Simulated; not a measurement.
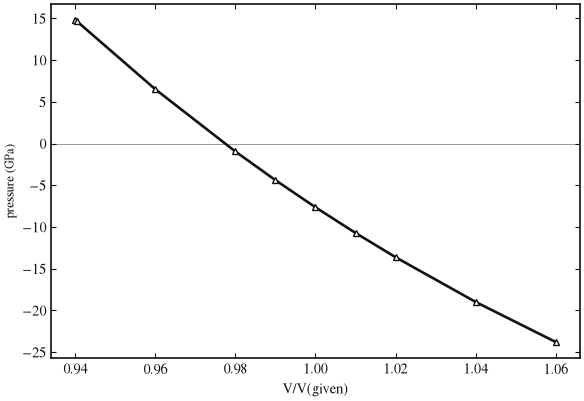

Plotted: pressure against V/V(given).

How it was computed, with an electronic-structure code: periodic Kohn-Sham DFT of a crystal at fixed atoms, scaled to the stated factor times the given cell; pressure positive in compression, energy less spherical unpolarised free atoms. Level: LDA.

Q: For which of these solids was it computed?
A. NbN, Fm-3m (No. 225), 10.6 Å³/atom
B. YN, Fm-3m (No. 225), 14.5 Å³/atom
C. LiAg, Pm-3m (No. 221), 15.9 Å³/atom

A: A, NbN: pressure from −23.8 GPa to 14.9 GPa. The others give: LiAg, pressure from −6.764 GPa to −2.770 GPa; YN, pressure from −11.6 GPa to 5.1 GPa.

For LiAg, limits of the calculation: PAW files made with PBE; the volumes run don't bracket the minimum of the energy, so any equilibrium value is extrapolated.

For NbN, limits of the calculation: PAW files made with PBE.

For YN, limits of the calculation: PAW files made with PBE; small gap, it may come from the mesh.

Time and hardware: 24 timed runs behind this (inputs of 2 atoms) took 2 to 22 s of wall time each (median 4.3 s), on one thread of Arm Neoverse N1 or Arm Neoverse V2. The hosts were shared, so the times are rough. The program was a development build.
